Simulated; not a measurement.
## A series of single points on ZrOs

System: ZrOs (2 atoms in the cell).
Method: DFT PBEsol, scalar-relativistic, plane waves, PAW, no spin polarisation.

The 6 runs differ only in the geometry, by a shift of atoms along one path in a fixed cell. The shift s is measured from run 4: Zr1 moves along the Cartesian direction (0.00, 1.00, 0.00). The structure derives from an entry of the Crystallography Open Database.

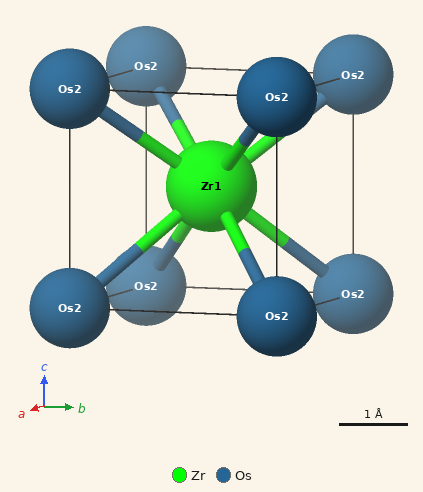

Figure 1. The structure of run 4 (ball-and-stick view of the cell of the calculation, set on other vectors, seen slightly off an axis; atoms are numbered from 1 in the order of the input). An atom can appear more than once, as a periodic image.

**Input of run 4**
```yaml
crystal:
  lattice:
    - [3.263, 0.0, 0.0]
    - [0.0, 3.263, 0.0]
    - [0.0, 0.0, 3.263]
  atoms:
    - { symbol: Zr, position: [0.5, 0.5229849831, 0.5] }
    - { symbol: Os, position: [0.0, 0.0, 0.0] }
basis:
  ecutwfc: 420
kpoints:
  mp_grid: { grid: [14, 14, 14] }
hamiltonian:
  xc: pbesol
scf:
  occupations: { method: gaussian, width: 0.15 }
output:
  forces: true
  stress: true
  eigenvalues: true
```

Command:
```bash
dft run input.yaml --threads 1 --pin off --max-ram 2560MiB --backend cpu --events-out ev --progress --plain --runs-dir out
```

Run 3 differs from it as follows:
```diff
-    - { symbol: Zr, position: [0.5, 0.5229849831, 0.5] }
+    - { symbol: Zr, position: [0.5, 0.5153233221, 0.5] }
```

**Results, with one run withheld**

```csv
run,shift s of Zr1 (Å),"free energy per atom, from the lowest run given (meV)",pressure (GPa),force along the path (eV/Å)
1,−0.2750,71.97,−0.54,1.473
2,−0.0500,0.00,−3.17,−0.181
3,−0.0250,?,?,?
4,0.0000,9.04,−2.83,−0.543
5,0.0500,27.22,−2.17,−0.912
6,0.0750,39.79,−1.71,−1.100
```

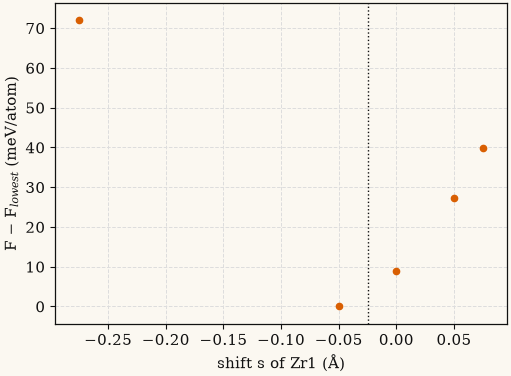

Figure 2. Free energy per atom of the runs given; the dotted line marks run 3.

Fit the runs given and predict run 3.

A cubic polynomial in the coordinate, fitted to the 5 runs given, misses them by at most 0.01 meV per atom. With x = s + 0.0400, it reads F = 1.0766 + 125.6 x + 1829.2 x² + 46.936 x³ (meV per atom). At run 3 it gives 3.37 meV per atom, and the run itself gives 3.39. The slope of the fit gives a force −dF/ds of −0.361 eV/Å along the path (summed over the atoms that move), and the printed forces give −0.362 eV/Å. The fit has its minimum at s = −0.0744 Å.

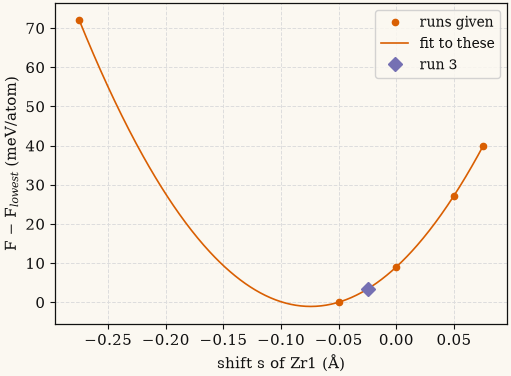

Figure 3. The fit and the withheld run.

**Output, shortened to warnings, some set-up lines, iterations and results (run 3)**
```
Basis set: ecut = 420 eV, 691 PW (Γ), exchange–correlation on 48×48×48 points (8 copies of the dense FFT grid, shifted against one another)
Symmetry: 8 space group operations
k-points: 288 of 2744 (time reversal used)
Initial density: superposition of atomic densities (neutral atoms: chi_scale 0, normalization atom), corrected by the library's trained network
[...]
SCF iter   1: F=—  HF=-15380.735096 eV  |F-HF|=—  |Δ(HF+E_count)|=         —  Δρ=3.55e-3  dr2=2.13e-3  ethr=1.77e-3  ⟨swp⟩=4.1  Hψ=20739  notcnv=0
SCF iter   2: F=—  HF=-15380.735661 eV  |F-HF|=—  |Δ(HF+E_count)|=   5.66e-4  Δρ=2.10e-3  dr2=1.08e-3  ethr=7.59e-6  ⟨swp⟩=2.0  Hψ=8760  notcnv=0
SCF iter   3: F=—  HF=-15380.735556 eV  |F-HF|=—  |Δ(HF+E_count)|=   1.06e-4  Δρ=1.85e-4  dr2=6.73e-6  ethr=3.86e-6  ⟨swp⟩=2.0  Hψ=5880  notcnv=0
SCF iter   4: F=—  HF=-15380.735554 eV  |F-HF|=—  |Δ(HF+E_count)|=   1.76e-6  Δρ=6.50e-5  dr2=1.82e-6  ethr=2.40e-8  ⟨swp⟩=2.0  Hψ=9213  notcnv=0
SCF iter   5: F=-15380.735553 eV  HF=-15380.735553 eV  |F-HF|=3.53e-8  |Δ(HF+E_count)|=   5.00e-7  Δρ=1.28e-5  dr2=6.12e-8  ethr=6.50e-9  ⟨swp⟩=2.6  Hψ=8193  notcnv=0
SCF iter   6: F=-15380.735553 eV  HF=-15380.735553 eV  |F-HF|=5.93e-10  |Δ(HF+E_count)|=   1.14e-8  Δρ=4.25e-6  dr2=3.66e-9  ethr=2.18e-10  ⟨swp⟩=2.1  Hψ=17991  notcnv=0
SCF 1 converged in 6 iterations: F = -15380.735553 eV  dr2 = 3.66e-9
SCF converged after 6 iterations
Free energy (F): -15380.735553 eV
Harris-Foulkes:  -15380.735553 eV  (|F-HF|=5.93e-10)
Internal energy: -15380.732092 eV  (E = F + TS)
E sigma→0 (E₀):  -15380.733823 eV
Entropy (-TS):   -0.003462 eV (-1.731 meV/atom)
Fermi energy:    19.683524 eV
--- Per-component energies (eV) ---
  E_band       = -186.215543
  E_kinetic    = 898.421085
  E_local      = -1545.587689  (includes V_loc(G=0)·N_el)
  E_nonlocal   = 81.740411
  E_hartree    = 574.076093
  E_xc         = -426.729623
  E_vxc        = -475.437718  (∫ρ·V_xc dr)
  E_paw        = -11779.800610  (= ΣΔE_a)
  E_vpaw       = -293.503991  (= ΣTr[D̂ρ^β])
  E_aug_tail   = -0.000050  (compensation charges beyond the density's cutoff)
  E_ewald      = -3183.265362
  E_core_change = 0.413653  (= ΣΔE_core)
  E_smearing   = -0.003462  (= −TS)
  E_closure    = 0.000000  (closes the sum)
  Σ components = -15380.735553   (vs F -15380.735553, Δ=0.00e0)
--- Forces (eV/Å), atoms counted from 1 ---
  atom   1  Zr     0.00000000    -0.36156647     0.00000000
  atom   2  Os    -0.00000000     0.36161076     0.00000000
  max |Σ_I F_I| component: 4.43e-5 eV/Å
--- Stress (GPa, compression-positive) ---
       -3.011057       0.000000       0.000000
        0.000000      -3.097391       0.000000
        0.000000       0.000000      -3.011057
  P = ⅓ Tr σ = -3.0398 GPa (-30.398 kbar)
```

Notes: Spin–orbit coupling is left out, which matters for Os.

Cost: 6 timed runs behind this (PBEsol single point; inputs of 2 atoms) took 11 to 12 s of wall time each (median 11 s), on one thread of Arm Neoverse V2. The hosts were shared, and the program was a development build.
